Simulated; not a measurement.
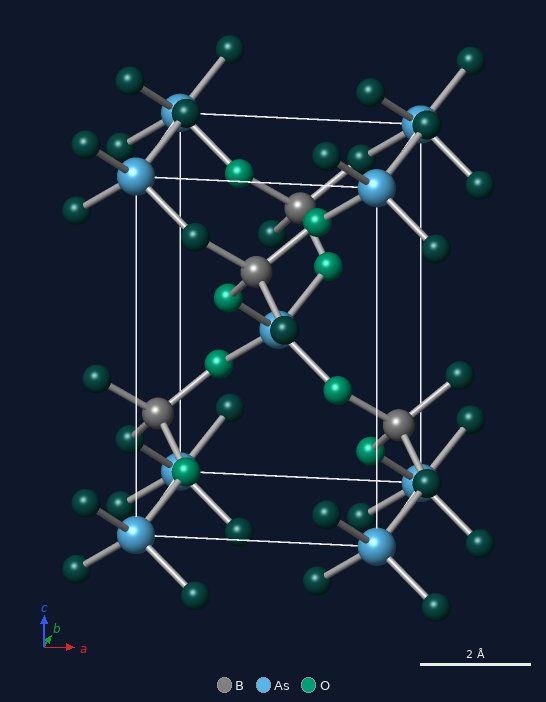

Ball-and-stick model, viewed slightly off an axis. The frame is the conventional unit cell; atoms at its boundary are shown with their periodic copies. Atoms just outside the outline that bond to atoms inside are added, in fainter colours.

BAsO4, space group I-4 (No. 82), a = 4.485 Å, b = 4.485 Å, c = 6.813 Å, α = 90.00°, β = 90.00°, γ = 90.00°. The starting point was a structure as deposited in the Crystallography Open Database. Earlier steps of the study may have refined or changed the cell and positions. It went into a calculation with the program.

This one geometry was computed with an electronic-structure code (DFT, plane waves, PAW) at six levels of theory: r2SCAN, r2SCANh, PBE, HSE06, LDA and PBE with spin-orbit coupling. It was relaxed beforehand with r2SCAN.

### Which level gives the highest pressure at this volume, and what does that say about its equilibrium volume?

Highest: PBE (6.6 GPa) and PBE with spin-orbit coupling (6.6 GPa), which points to the largest equilibrium volume. Lowest, with the smallest volume: r2SCANh (-2.1 GPa) and LDA (-2.5 GPa). Levels within 0.5 GPa of each other can't be told apart.

### How does the band gap change with the level of theory?

LDA: a gap of 4.69 eV, indirect; PBE: a gap of 4.86 eV, indirect; PBE with spin-orbit coupling: a gap of 4.86 eV, indirect; r2SCAN: a gap of 5.52 eV, indirect; r2SCANh: a gap of 6.52 eV, indirect; HSE06: a gap of 6.86 eV, indirect.

### Collect the results in a table.

| level | cutoff (eV) | k-mesh of the run's cell | gap (eV) | pressure (GPa) |
| --- | --- | --- | --- | --- |
| r2SCAN | 500 | 8×8×8 | 5.52 | 0.0 |
| r2SCANh | 500 | 4×4×4 | 6.52 | -2.1 |
| PBE | 420 | 8×8×8 | 4.86 | 6.6 |
| HSE06 | 420 | 4×4×4 | 6.86 | -1.0 |
| LDA | 420 | 8×8×8 | 4.69 | -2.5 |
| PBE with spin-orbit coupling | 420 | 8×8×8 | 4.86 | 6.6 |

Gaps are taken on the k-mesh, the band path or extra points of each run.

Timing: 6 timed runs behind this (inputs of 6 atoms) needed 5.1 to 56 s of wall time each (median 24 s), on 2 threads of AMD EPYC 7R13 (Zen 3), plus one NVIDIA H100 GPU for 3 of the runs. Of these: LDA single point, 5.1 s on 2 threads; PBE band structure, 7.2 s on 2 threads; r2SCAN single point, 12 s on 2 threads; r2SCANh single point, 40 s on one NVIDIA H100 GPU, with 2 threads; HSE06 single point, 56 s on one NVIDIA H100 GPU, with 2 threads. The times give a sense of scale, and aren't a controlled comparison. The hosts were shared with other jobs. The program was a development build.
